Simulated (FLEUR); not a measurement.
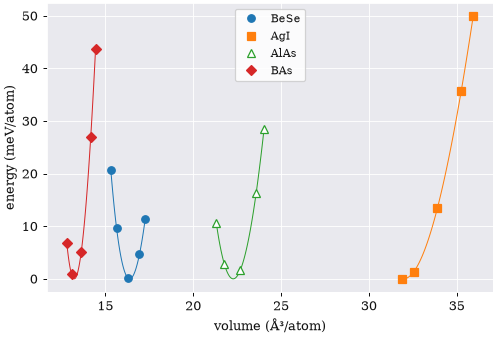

Computed with FLEUR MaX-R8.1 (later development tree): all-electron LAPW DFT, no spin polarisation; energies at scaled volumes of the given cell, shape and fractions fixed, counted from the fit's minimum, third-order Birch-Murnaghan fit. Level: LDA.

occupations Fermi–Dirac; smearing width 0.05 eV; potentials all electron.

**Figure.** Energy against volume, with one curve for each compound, for AgI, AlAs, BAs and BeSe (all in space group F-43m (No. 216)).

Settings that differ: BeSe: k mesh 9×9×9; AgI: k mesh 7×7×7; AlAs: k mesh 8×8×8; BAs: k mesh 10×10×10.

The fitted equilibrium volumes, smallest first, are BAs 13.236, BeSe 16.387, AlAs 22.279, AgI 31.965 Å³/atom. The fitted bulk moduli, smallest first, are AgI 41.8, AlAs 75.5, BeSe 83.8, BAs 147.5 GPa.

Limits of the calculation: the fit and the printed pressures don't fully agree, or the minimum lies near the end of the range (AgI).
